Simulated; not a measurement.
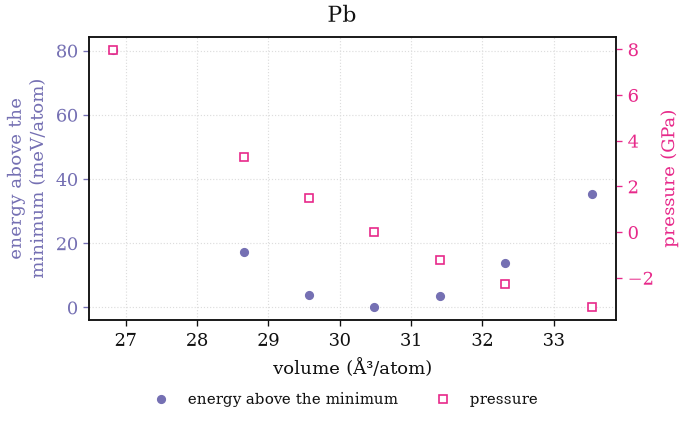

The picture above shows the energy above the minimum and pressure against volume for Pb, space group Fm-3m (No. 225).

Cell as given: a = 3.507 Å, b = 3.507 Å, c = 3.507 Å, α = 60.00°, β = 60.00°, γ = 60.00°; 1 atom.

Calculation: third-order Birch-Murnaghan fit to density functional energies at scaled volumes of the given relaxed cell, shape and atoms relaxed at each volume (as far as symmetry leaves them free); energies count from the fitted minimum; plane waves with PAW datasets, Γ-centred k mesh. Level: PBE with D3(BJ), no spin polarisation.

wave cutoff 420 eV; k mesh 14×14×14; occupations Gaussian; smearing width 0.1 eV.

The point at volume 27.745 Å³/atom is left out of the plot. What does the calculation give there?

| volume (Å³/atom) | energy above the minimum (meV/atom) | pressure (GPa) |
| --- | --- | --- |
| 27.745 | 42.0 | 5.42 |

Wall-clock times, where recorded: PBE+D3(BJ) single point (7 runs), 1.7 to 2.5 s each; PBE+D3(BJ) cell relaxation, 6.6 s. They ran on one thread of Arm Neoverse V1. This isn't a like-for-like benchmark. The hosts were shared with other jobs. The program was a development build.
